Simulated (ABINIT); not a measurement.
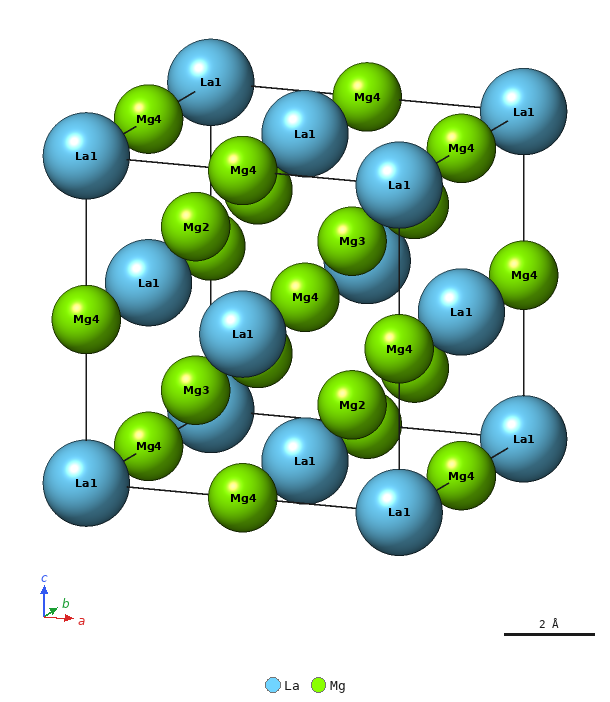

The structure (spheres-only view of the cell 4 times as large as that of the calculation, set on its symmetry axes, seen slightly off an axis; atoms are numbered from 1 in the order of the input).

**Run report: LaMg3, positron calculation (part 1 of 2)**

The run: positron calculation of LaMg3 (Fm-3m, 4 atoms in the cell). Method and program: Kohn-Sham DFT of a periodic cell, PBE, JTH PAW PBE v2.0, no spin polarisation (ABINIT 10.8.3).

The structure derives from an entry of the Crystallography Open Database.

**The program's output**
```
.Version 10.8.3 of ABINIT
 DATASET    1 : space group Fm -3 m (#225); Bravais cF (face-center cubic)
================================================================================
 Values of the parameters that define the memory need for DATASET  1.
     intxc =       0    ionmov =       0      iscf =      17    lmnmax =      32
     lnmax =       8     mgfft =      36  mpssoang =       4    mqgrid =    3001
     natom =       4  nloc_mem =       2    nspden =       1   nspinor =       1
    nsppol =       1      nsym =      48    n1xccc =       1    ntypat =       2
    occopt =       7   xclevel =       2
       mpw =        1996          nfft =       46656          nkpt =           8
 PAW method is used; the additional fine FFT grid is defined by:
   mgfftf=        50    nfftf =    125000
================================================================================
================================================================================

 DATASET    2 : space group Fm -3 m (#225); Bravais cF (face-center cubic)
================================================================================
 Values of the parameters that define the memory need for DATASET  2.
     intxc =       0    ionmov =       0      iscf =      17    lmnmax =      32
     lnmax =       8     mgfft =      36  mpssoang =       4    mqgrid =    3001
     natom =       4  nloc_mem =       2    nspden =       1   nspinor =       1
    nsppol =       1      nsym =      48    n1xccc =       1    ntypat =       2
    occopt =       2   xclevel =       2
       mpw =         995          nfft =       46656          nkpt =           1
 PAW method is used; the additional fine FFT grid is defined by:
   mgfftf=        50    nfftf =    125000
================================================================================
================================================================================

--------------------------------------------------------------------------------
------------- Echo of variables that govern the present computation ------------
--------------------------------------------------------------------------------
 -outvars: echo values of preprocessed input variables --------
            acell      1.8897261259E+00  1.8897261259E+00  1.8897261259E+00 Bohr
              amu      1.38905500E+02  2.43050000E+01
             ecut      1.50000000E+01 Hartree
           getden1          0
           getden2          1
              ixc          11
      ixcpositron1          1
      ixcpositron2         11
           jdtset        1    2
           kptopt1          1
           kptopt2          0
         kptrlatt        4    0    0      0    4    0      0    0    4
          kptrlen1     4.00497301E+01
          kptrlen2     3.00000000E+01
            natom           4
            nband1         28
            nband2          1
           ndtset           2
            ngfft          36      36      36
          ngfftdg          50      50      50
             nkpt1          8
             nkpt2          1
            nline1          4
            nline2         10
           nnsclo1          0
           nnsclo2          2
            nstep          80
             nsym          48
           ntypat           2
           occopt1          7
           occopt2          2
        optforces1          2
        optforces2          0
        optstress1          1
        optstress2          0
        pawecutdg      3.00000000E+01 Hartree
         positron1          0
         positron2          1
           prtden1          1
           prtden2          0
        prtebands           0
           prteig           0
            prtwf           0
            rprim      0.0000000000E+00  3.7465000000E+00  3.7465000000E+00
                       3.7465000000E+00  0.0000000000E+00  3.7465000000E+00
                       3.7465000000E+00  3.7465000000E+00  0.0000000000E+00
           shiftk1     0.00000000E+00  0.00000000E+00  0.00000000E+00
           shiftk2     5.00000000E-01  5.00000000E-01  5.00000000E-01
          spgroup         225
           toldfe1     0.00000000E+00 Hartree
           toldfe2     1.00000000E-07 Hartree
           tolvrs1     1.00000000E-10
           tolvrs2     0.00000000E+00
           tsmear1     7.34986444E-03 Hartree
           tsmear2     1.00000000E-02 Hartree
            typat      1  2  2  2
           useylm           1
           xangst      0.0000000000E+00  0.0000000000E+00  0.0000000000E+00
                       5.6197500000E+00  5.6197500000E+00  5.6197500000E+00
                       1.8732500000E+00  1.8732500000E+00  1.8732500000E+00
                       3.7465000000E+00  3.7465000000E+00  3.7465000000E+00
            xcart      0.0000000000E+00  0.0000000000E+00  0.0000000000E+00
                       1.0619788396E+01  1.0619788396E+01  1.0619788396E+01
                       3.5399294654E+00  3.5399294654E+00  3.5399294654E+00
                       7.0798589307E+00  7.0798589307E+00  7.0798589307E+00
             xred      0.0000000000E+00  0.0000000000E+00  0.0000000000E+00
                       7.5000000000E-01  7.5000000000E-01  7.5000000000E-01
                       2.5000000000E-01  2.5000000000E-01  2.5000000000E-01
                       5.0000000000E-01  5.0000000000E-01  5.0000000000E-01
            znucl       57.00000   12.00000

================================================================================

 chkinp: Checking input parameters for consistency, jdtset=   1.

 chkinp: Checking input parameters for consistency, jdtset=   2.

================================================================================
== DATASET  1 ==================================================================

--- !DatasetInfo
iteration_state: {dtset: 1, }
dimensions: {natom: 4, nkpt: 8, mband: 28, nsppol: 1, nspinor: 1, nspden: 1, mpw: 1996, }
cutoff_energies: {ecut:  15.0, pawecutdg:  30.0, }
electrons: {nelect:   4.10000000E+01, charge:   0.00000000E+00, occopt:   7.00000000E+00, tsmear:   7.34986444E-03, }
meta: {optdriver: 0, ionmov: 0, optcell: 0, iscf: 17, paral_kgb: 0, }
...

 Exchange-correlation functional for the present dataset will be:
  GGA: Perdew-Burke-Ernzerhof functional - ixc=11
  J.P.Perdew, K.Burke, M.Ernzerhof, PRL 77, 3865 (1996)

 Real(R)+Recip(G) space primitive vectors, cartesian coordinates (Bohr,Bohr^-1):
 R(1)=  0.0000000  7.0798589  7.0798589  G(1)= -0.0706229  0.0706229  0.0706229
 R(2)=  7.0798589  0.0000000  7.0798589  G(2)=  0.0706229 -0.0706229  0.0706229
 R(3)=  7.0798589  7.0798589  0.0000000  G(3)=  0.0706229  0.0706229 -0.0706229
 Unit cell volume ucvol=  7.0974740E+02 bohr^3
 Angles (23,13,12)=  6.00000000E+01  6.00000000E+01  6.00000000E+01 degrees

 Coarse grid specifications (used for wave-functions):

 getcut: wavevector=  0.0000  0.0000  0.0000  ngfft=  36  36  36
         ecut(hartree)=     15.000   => boxcut(ratio)=   2.06230

 Fine grid specifications (used for densities):

 getcut: wavevector=  0.0000  0.0000  0.0000  ngfft=  50  50  50
         ecut(hartree)=     30.000   => boxcut(ratio)=   2.02618

--- Pseudopotential description ------------------------------------------------
- pspini: atom type   1  psp file is ./La.GGA_PBE-JTH.xml
 Pseudopotential format is: paw10
 basis_size (lnmax)=  8 (lmn_size= 32), orbitals=   0   0   1   1   2   2   3   3
 Spheres core radius: rc_sph= 2.51647158
 Shapefunction is SIN type: shapef(r)=[sin(pi*r/rshp)/(pi*r/rshp)]**2
 Radius for shape functions =  1.95079210
 Compensation charge density is not taken into account in XC energy/potential

- pspini: atom type   2  psp file is ./Mg.GGA_PBE-JTH.xml
 Pseudopotential format is: paw10
 basis_size (lnmax)=  4 (lmn_size=  8), orbitals=   0   0   1   1
 Spheres core radius: rc_sph= 1.90157919
 Shapefunction is SIN type: shapef(r)=[sin(pi*r/rshp)/(pi*r/rshp)]**2
 Radius for shape functions =  1.70710089
 Compensation charge density is not taken into account in XC energy/potential

   4.03233599E+03                                ecore*ucvol(ha*bohr**3)
--------------------------------------------------------------------------------

================================================================================

--- !BeginCycle
iteration_state: {dtset: 1, }
solver: {iscf: 17, nstep: 80, nline: 4, wfoptalg: 10, }
tolerances: {tolvrs: 1.00E-10, }
...

     iter   Etot(hartree)      deltaE(h)  residm     nres2
 ETOT  1  -221.45277356676    -2.215E+02 1.642E+00 8.330E+00
 ETOT  2  -222.81779009114    -1.365E+00 4.469E-02 6.394E+00
 ETOT  3  -222.76977326621     4.802E-02 1.092E-02 2.340E+00
 ETOT  4  -222.74588691990     2.389E-02 2.715E-02 1.504E-02
 ETOT  5  -222.74670766798    -8.207E-04 2.060E-02 1.308E-02
 ETOT  6  -222.74662075653     8.691E-05 8.056E-03 5.473E-04
 ETOT  7  -222.74662601018    -5.254E-06 1.384E-03 6.292E-04
 ETOT  8  -222.74662226159     3.749E-06 8.001E-04 1.045E-04
 ETOT  9  -222.74662117650     1.085E-06 2.839E-04 1.707E-06
 ETOT 10  -222.74662119783    -2.133E-08 1.079E-04 2.105E-07
 ETOT 11  -222.74662119575     2.084E-09 9.889E-05 1.813E-08
 ETOT 12  -222.74662119583    -7.785E-11 4.937E-05 1.036E-08
 ETOT 13  -222.74662119574     9.030E-11 5.185E-05 8.135E-10
 ETOT 14  -222.74662119574    -1.478E-12 4.831E-05 7.233E-11

 At SCF step   14       nres2   =  7.23E-11 < tolvrs=  1.00E-10 =>converged.

 Cartesian components of stress tensor (hartree/bohr^3)
  sigma(1 1)=  5.45504204E-06  sigma(3 2)=  0.00000000E+00
  sigma(2 2)=  5.45504204E-06  sigma(3 1)=  0.00000000E+00
  sigma(3 3)=  5.45504204E-06  sigma(2 1)=  0.00000000E+00

--- !ResultsGS
iteration_state: {dtset: 1, }
comment   : Summary of ground state results
lattice_vectors:
- [  0.0000000,   7.0798589,   7.0798589, ]
- [  7.0798589,   0.0000000,   7.0798589, ]
- [  7.0798589,   7.0798589,   0.0000000, ]
lattice_lengths: [  10.01243,   10.01243,   10.01243, ]
lattice_angles: [ 60.000,  60.000,  60.000, ] # degrees, (23, 13, 12)
lattice_volume:   7.0974740E+02
convergence: {deltae: -1.478E-12, res2:  7.233E-11, residm:  4.831E-05, diffor: null, }
etotal    :  -2.22746621E+02
entropy   :   0.00000000E+00
fermie    :   1.51380324E-01
cartesian_stress_tensor: # hartree/bohr^3
- [  5.45504204E-06,   0.00000000E+00,   0.00000000E+00, ]
- [  0.00000000E+00,   5.45504204E-06,   0.00000000E+00, ]
- [  0.00000000E+00,   0.00000000E+00,   5.45504204E-06, ]
pressure_GPa:  -1.6049E-01
xred      :
- [  0.0000E+00,   0.0000E+00,   0.0000E+00, La]
- [  7.5000E-01,   7.5000E-01,   7.5000E-01, Mg]
- [  2.5000E-01,   2.5000E-01,   2.5000E-01, Mg]
- [  5.0000E-01,   5.0000E-01,   5.0000E-01, Mg]
cartesian_forces: # hartree/bohr
- [  5.94257344E-31,   1.78277203E-30,  -2.97128672E-30, ]
- [  1.48564336E-29,  -5.34831609E-30,  -5.34831609E-30, ]
- [ -1.60449483E-29,   1.78277203E-30,   1.12908895E-29, ]
- [  5.94257344E-31,   1.78277203E-30,  -2.97128672E-30, ]
force_length_stats: {min:   3.51567386E-30, max:   1.97003256E-29, mean:   1.08506709E-29, }
...

 Integrated electronic density in atomic spheres:
 ------------------------------------------------
 Atom  Sphere_radius  Integrated_density
    1        2.51647          7.96634688
    2        1.90158          8.23411651
    3        1.90158          8.23411651
    4        1.90158          8.20542805

================================================================================

 ----iterations are completed or convergence reached----

 Mean square residual over all n,k,spin=   69.623E-08; max=  48.310E-06
 reduced coordinates (array xred) for    4 atoms
       0.000000000000      0.000000000000      0.000000000000
       0.750000000000      0.750000000000      0.750000000000
       0.250000000000      0.250000000000      0.250000000000
       0.500000000000      0.500000000000      0.500000000000
 rms dE/dt=  5.6655E-29; max dE/dt=  1.1780E-28; dE/dt below (all hartree)
    1       0.000000000000      0.000000000000      0.000000000000
    2       0.000000000000     -0.000000000000     -0.000000000000
    3      -0.000000000000      0.000000000000      0.000000000000
    4       0.000000000000      0.000000000000      0.000000000000

 cartesian coordinates (angstrom) at end:
    1      0.00000000000000     0.00000000000000     0.00000000000000
    2      5.61975000000000     5.61975000000000     5.61975000000000
    3      1.87325000000000     1.87325000000000     1.87325000000000
    4      3.74650000000000     3.74650000000000     3.74650000000000

 cartesian forces (hartree/bohr) at end:
    1      0.00000000000000     0.00000000000000    -0.00000000000000
    2      0.00000000000000    -0.00000000000000    -0.00000000000000
    3     -0.00000000000000     0.00000000000000     0.00000000000000
    4      0.00000000000000     0.00000000000000    -0.00000000000000
 frms,max,avg= 7.5869699E-30 1.6044948E-29   0.000E+00  0.000E+00  0.000E+00 h/b
```

Timing: the ABINIT run behind this (4 atoms in its input) needed 23 s of wall time on one thread of Arm Neoverse V1. The command was `abinit run.abi > log 2>&1`. The host was shared with other jobs, which can slow a run.
